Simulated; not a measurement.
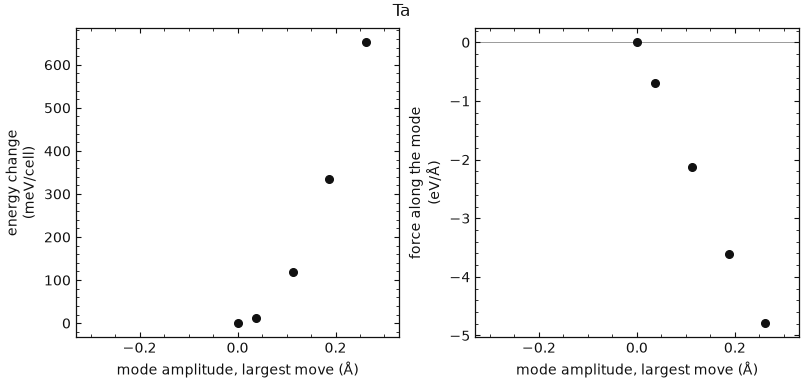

The plot gives the computed energy change and force along the mode against mode amplitude for Ta, space group Fm-3m (No. 225).

Structure:
```yaml
crystal:
  lattice:
    - [0.00000, -2.11000, -2.11000]
    - [0.00000, 2.11000, -2.11000]
    - [4.22000, 0.00000, 0.00000]
  atoms:
    - { symbol: Ta, position: [0.50000, 0.50000, 0.50000] }
    - { symbol: Ta, position: [0.00000, 0.00000, 0.00000] }
```

Displacement pattern for amplitude 1 (x, y, z for each atom, in the order of the cell):
```
atom     x      y     z
 Ta1  0.00   1.00  0.00
 Ta2  0.00  -1.00  0.00
```

Calculation: a normal mode of the cell frozen into a crystal at growing amplitude, by plane-wave density functional theory with PAW datasets, free energies less that of the undisturbed cell; scalar-relativistic. Level: r2SCAN, no spin polarisation.

- wave cutoff: 500 eV
- k mesh: 16×16×12
- occupations: Gaussian
- smearing width: 0.15 eV
- k shift: (0, 0, 0) (mesh steps)
- start: as given

The points at mode amplitude −0.225, −0.075, 0.15 and 0.3 follow from computed ones by symmetry.

The points at mode amplitude −0.3000 Å, −0.2250 Å, −0.1500 Å, −0.0750 Å, 0.0750 Å, 0.1500 Å, 0.2250 Å and 0.3000 Å are left out of the plot. What values does the calculation give there?

```json
{"mode amplitude, largest move (Å)": "-0.3000", "energy change (meV/cell)": "839.0", "force along the mode (eV/Å)": "5.1"}
{"mode amplitude, largest move (Å)": "-0.2250", "energy change (meV/cell)": "482.0", "force along the mode (eV/Å)": "4.3"}
{"mode amplitude, largest move (Å)": "-0.1500", "energy change (meV/cell)": "212.1", "force along the mode (eV/Å)": "2.9"}
{"mode amplitude, largest move (Å)": "-0.0750", "energy change (meV/cell)": "52.4", "force along the mode (eV/Å)": "1.4"}
{"mode amplitude, largest move (Å)": "0.0750", "energy change (meV/cell)": "52.4", "force along the mode (eV/Å)": "-1.4"}
{"mode amplitude, largest move (Å)": "0.1500", "energy change (meV/cell)": "212.1", "force along the mode (eV/Å)": "-2.9"}
{"mode amplitude, largest move (Å)": "0.2250", "energy change (meV/cell)": "482.0", "force along the mode (eV/Å)": "-4.3"}
{"mode amplitude, largest move (Å)": "0.3000", "energy change (meV/cell)": "839.0", "force along the mode (eV/Å)": "-5.1"}
```

Note: reference crystal is not relaxed.

Cost: 9 of the runs behind this (r2SCAN single point; inputs of 2 atoms) needed 22 to 37 s of wall time each (median 31 s), on 2 threads of Intel Xeon at 2.5 GHz (Skylake/Cascade Lake). Launch command: `dft run input.yaml --threads 2 --pin off --max-ram 5120MiB --backend cpu --events-out ev --progress --plain --runs-dir out`. The hosts were shared, so the times are rough. The program was a development build.
